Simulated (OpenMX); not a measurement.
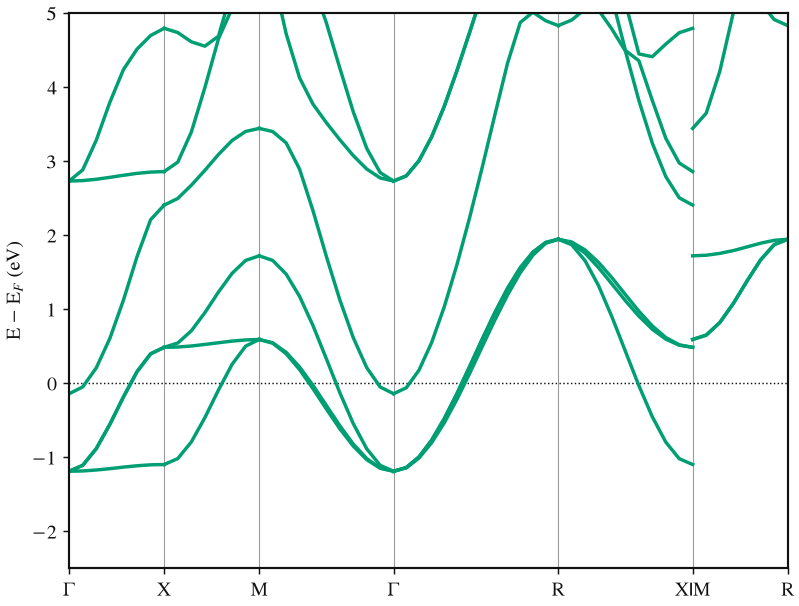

Band structure. Energies are counted from the Fermi level.

### What lattice type does the k path imply?

A simple cubic lattice: the path Γ–X–M–Γ–R–X|M–R runs through the special points of its Brillouin zone.

The OpenMX input:

```
System.CurrrentDirectory             ./
System.Name                          TaF3
DATA.PATH                            ./DFT_DATA13
level.of.stdout                      1
level.of.fileout                     0
Species.Number                       2
<Definition.of.Atomic.Species
  Ta  Ta7.0-s3p2d2f1         Ta_CA13
  F   F6.0-s2p2d1            F_CA13
Definition.of.Atomic.Species>

Atoms.Number                         4
Atoms.SpeciesAndCoordinates.Unit     FRAC
<Atoms.SpeciesAndCoordinates
    1  Ta    0.0000000000    0.0000000000    0.0000000000   6.500  6.500
    2  F     0.0000000000    0.0000000000    0.5000000000   3.500  3.500
    3  F     0.0000000000    0.5000000000    0.0000000000   3.500  3.500
    4  F     0.5000000000    0.0000000000    0.0000000000   3.500  3.500
Atoms.SpeciesAndCoordinates>

Atoms.UnitVectors.Unit               Ang
<Atoms.UnitVectors
     3.9012000000    0.0000000000    0.0000000000
     0.0000000000    3.9012000000    0.0000000000
     0.0000000000    0.0000000000    3.9012000000
Atoms.UnitVectors>

scf.XcType                           LDA
scf.SpinPolarization                 off
scf.ElectronicTemperature            580.226
scf.energycutoff                     400.0
scf.maxIter                          100
scf.EigenvalueSolver                 band
scf.Kgrid                            5 5 5
scf.Mixing.Type                      rmm-diisk
scf.Init.Mixing.Weight               0.05
scf.Min.Mixing.Weight                0.001
scf.Max.Mixing.Weight                0.3
scf.Mixing.History                   25
scf.Mixing.StartPulay                8
scf.criterion                        1.0e-8
scf.stress.tensor                    on
MD.Type                              nomd
Band.dispersion                      on
Band.Nkpath                          6
<Band.kpath
    8   0.000000  0.000000  0.000000    0.000000  0.500000  0.000000  G X
    8   0.000000  0.500000  0.000000    0.500000  0.500000  0.000000  X M
   11   0.500000  0.500000  0.000000    0.000000  0.000000  0.000000  M G
   14   0.000000  0.000000  0.000000    0.500000  0.500000  0.500000  G R
   11   0.500000  0.500000  0.500000    0.000000  0.500000  0.000000  R X
    8   0.500000  0.500000  0.000000    0.500000  0.500000  0.500000  M R
Band.kpath>
```

System: TaF₃, space group Pm-3m (No. 221), 4 atoms in the cell.

OpenMX 3.8.5; LDA, OpenMX 2013 LDA set, Ta7.0-s3p2d2f1, F6.0-s2p2d1, grid cutoff 400 Ry, no spin polarisation, no spin-orbit coupling, 5×5×5 k mesh, Fermi-Dirac smearing of 0.05 eV.

### Does this material conduct, going by its bands?

A metal: 4 bands cross the Fermi level along this path.

### Which levels at Γ lie nearest to the Fermi level?

At Γ the nearest levels lie 0.14 eV below and 2.73 eV above the Fermi level.

### On which lines of the path do bands cross the Fermi level?

Bands cross the Fermi level on Γ–X, X–M, M–Γ, Γ–R and R–X, and not on M–R.

The basis of atomic orbitals isn't converged, which shifts gaps and empty levels. Spin-orbit coupling is left out, which matters for Ta. The k mesh is thin for a metal, so its Fermi level is uncertain. The cell is at 13 GPa in this functional. Bands are joined in order of energy, so crossings between the computed points show as kinks or gaps.

Time and hardware: the LDA band structure behind this (4 atoms in its input) took 1.7 min of wall time on one thread of Arm Neoverse V1. Command: `openmx TaF3.dat -nt 1 > TaF3.std`. The host was shared with other jobs.
